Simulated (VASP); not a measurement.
**W3N4: density, localisation and related maps**

```
N W
1.0
     4.17120    0.00000    0.00000
     0.00000    4.17120    0.00000
     0.00000    0.00000    4.17120
N W
4 3
Direct
  0.52710 0.55250 0.51667
  0.49145 0.98149 0.99223
  0.99645 0.48481 0.99575
  0.99282 0.97788 0.48932
  0.49158 0.48907 0.00793
  0.01487 0.48052 0.49839
  0.49295 0.03066 0.49414
```

Space group P1; not relaxed (largest force 2.0 eV/Å); computed pressure about 4 GPa in this cell.

Level of theory: Kohn-Sham DFT of a periodic cell, PBEsol, VASP PAW PBE potentials, recommended (VASP).

Core electrons are frozen (PAW), and the valence fields are smoothed inside the atomic spheres.

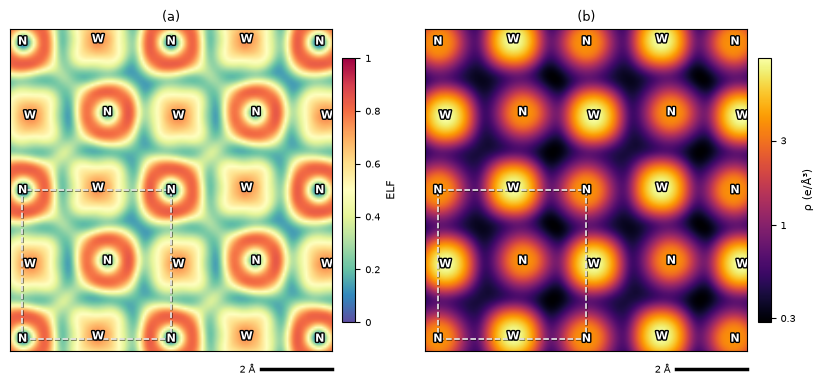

Figure 1. (a) electron localisation function; (b) valence electron density on the (100) plane of the conventional cell.

### Interpret the plot.

The section cuts through N and W sites. W–N (2.00 Å): ρ is about 0.94 e/Å³ halfway; the ELF peaks at about 0.85 in the valence shell of N, 0.6 Å from its nucleus, and is about 0.35 at the midpoint. W–N (2.06 Å): ρ at the midpoint is about 0.81 e/Å³; the ELF peaks at about 0.85 in the valence shell of N, 0.6 Å from its nucleus, and is about 0.30 at the midpoint. W–N (2.12 Å): ρ is about 0.69 e/Å³ halfway; the ELF peaks at about 0.80 in the valence shell of N, 0.6 Å from its nucleus, and is about 0.25 at the midpoint. W–N (2.14 Å): ρ at the midpoint is about 0.64 e/Å³; the ELF peaks at about 0.80 in the valence shell of N, 0.6 Å from its nucleus, and is about 0.20 at the midpoint. W–W (2.79 Å): ρ at the midpoint is about 0.41 e/Å³; the ELF is about 0.40 at the midpoint. Between the atoms the lowest density in this plane is 0.28 e/Å³. The features right at W lie inside the PAW spheres, where the map follows smoothed inner orbitals and isn't to be read closely.

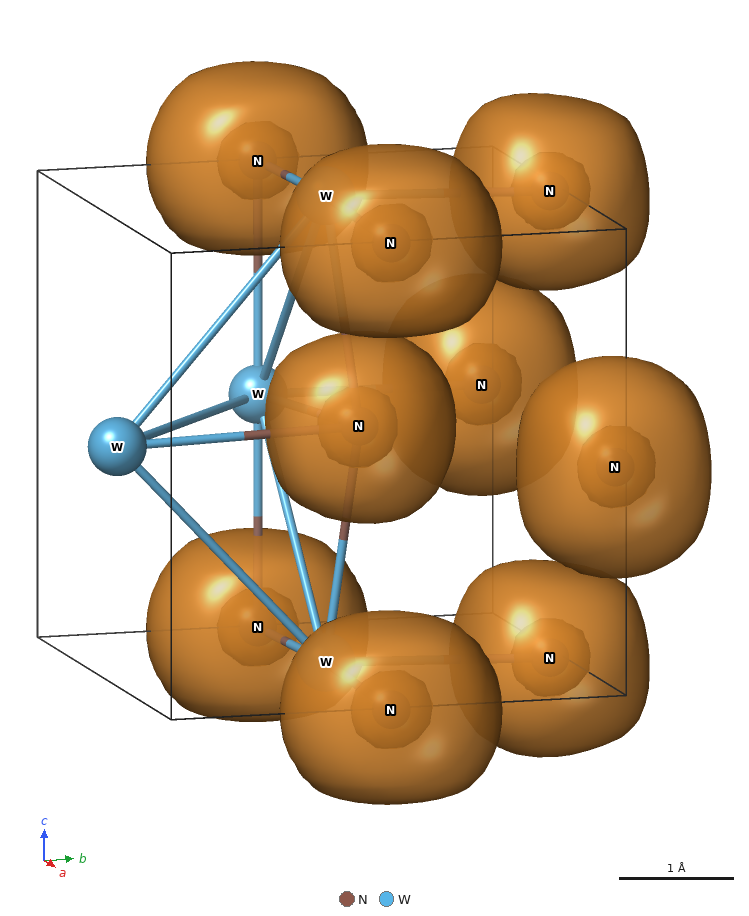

Figure 2. Isosurface of the ELF at 0.6 (orange), seen slightly off an axis. Core shells and regions of very low density are left out. Sticks mark near contacts.

### Where are the electrons localised?

At this value the surface marks out four regions wrapped around N (the valence shell of each), counted in one cell of 7 atoms. Regions shared between cells count once. Profiles from the grid: W–W (2.74 Å): the ELF is about 0.40 at the midpoint.

Run time: the PBEsol single point behind this (7 atoms in its input) needed 35 s (wall time) on one MPI rank of Intel Xeon 6975P-C (Granite Rapids). Launch command: `mpirun -np 1 vasp_std > vasp.out`. The host was shared, so the time is rough.
